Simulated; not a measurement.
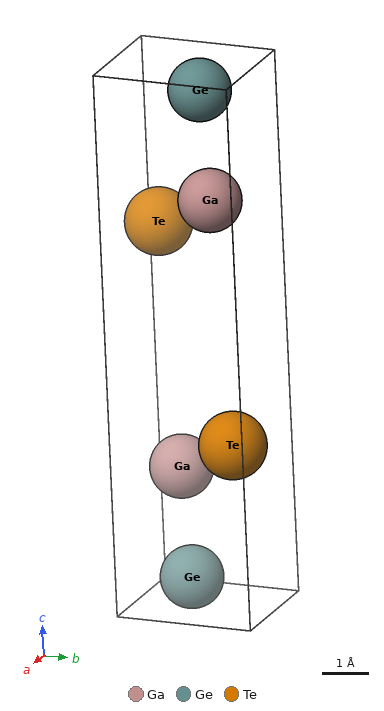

The image is a spheres-only drawing of a crystal, viewed slightly off an axis. One cell (the run's own, in a reduced setting) is framed, with atoms on its boundary repeated.

```yaml
crystal:
  lattice:
    - [-2.05971, 3.56752, 0.00000]
    - [-4.11942, 0.00000, 0.00000]
    - [-2.05971, 1.18917, 12.49711]
  atoms:
    - { symbol: Ga, position: [0.74334, 0.74334, 0.76999] }
    - { symbol: Ga, position: [0.25666, 0.25666, 0.23001] }
    - { symbol: Ge, position: [0.67744, 0.67744, 0.96767] }
    - { symbol: Ge, position: [0.32256, 0.32256, 0.03233] }
    - { symbol: Te, position: [0.88942, 0.88942, 0.33175] }
    - { symbol: Te, position: [0.11058, 0.11058, 0.66825] }
```

Electronic-structure method: DFT PBE, scalar-relativistic, plane waves, PAW. Parameters: an energy cutoff of 420 eV, k-points about 0.15 Å⁻¹ apart, Gaussian smearing of 0.01 eV, no spin polarisation.

What net charge does each kind of atom have (Bader)?

Answer. Ga +0.51 e; Ge -0.06 e; Te -0.45 e.

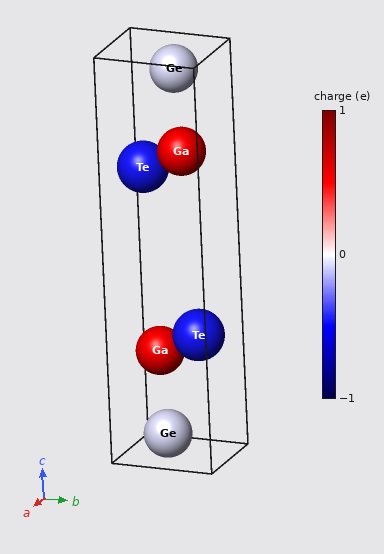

The atoms coloured by those charges.

The cell started as a structure listed in the Materials Project. Earlier steps of the study may have refined or changed the cell and positions. The program was used for an electronic-structure calculation on it.

Run time: the PBE single point behind this (6 atoms in its input) needed 6.3 min of wall time on one thread of Intel Xeon Platinum 8259CL (Skylake/Cascade Lake), with a peak memory of 2.3 GiB. The command was `dft run input.yaml --threads 1 --pin off --max-ram 2560MiB --backend cpu --events-out ev --progress --plain --runs-dir out`. The host was shared, and the program was a development build.
